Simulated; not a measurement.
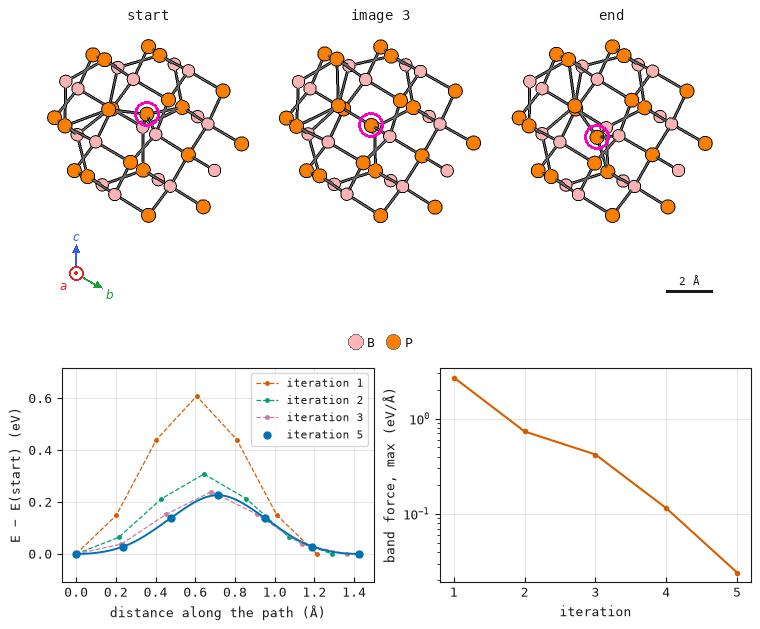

NEB run on a defect cell of composition B₁₆P₁₇ (33 atoms in the cell). Images are numbered from 0 (start) to 6 (end). The plot follows the band through its iterations. A ball-and-stick model of the atoms within 4.8 Å of the middle of the path, seen along the a axis. The moving atom is ringed, with any periodic copies. Bonds to atoms that aren't drawn are left out.

Method: DFT PBE, scalar-relativistic, plane waves, PAW. Set-up: plane-wave cutoff 420 eV; k-point mesh 2 × 2 × 2; Gaussian smearing 0.02 eV; 5 movable images; climbing image.

### How did the profile develop, and is the result final?

The run is converged, with reservations. The band converged in 5 iterations. The largest component of the band force went from 2.7 to 0.024 eV/Å. The climbing image converged on the top of the path. Its curvatures weren't checked. The first iteration put the highest image at 0.608 eV. The two ends have the same energy, and the highest point, image 3, lies 0.227 eV above the start.

Limits of the set-up: the k-point mesh is coarse for a cell with partly filled bands; the periodic images lie only 7.7 Å apart, so the values are limited by the cell's size.

A run of the PBE path search behind this (33 atoms in its input) needed 1.9 min of wall time on 4 threads of Intel Xeon 6975P-C (Granite Rapids), with a peak memory of 1.9 GiB. Launch command: `dft run input.yaml --threads 4 --pin off --max-ram 8192MiB --backend cpu --events-out ev --progress --plain --runs-dir out`. The host was shared with other jobs. The program was a development build.
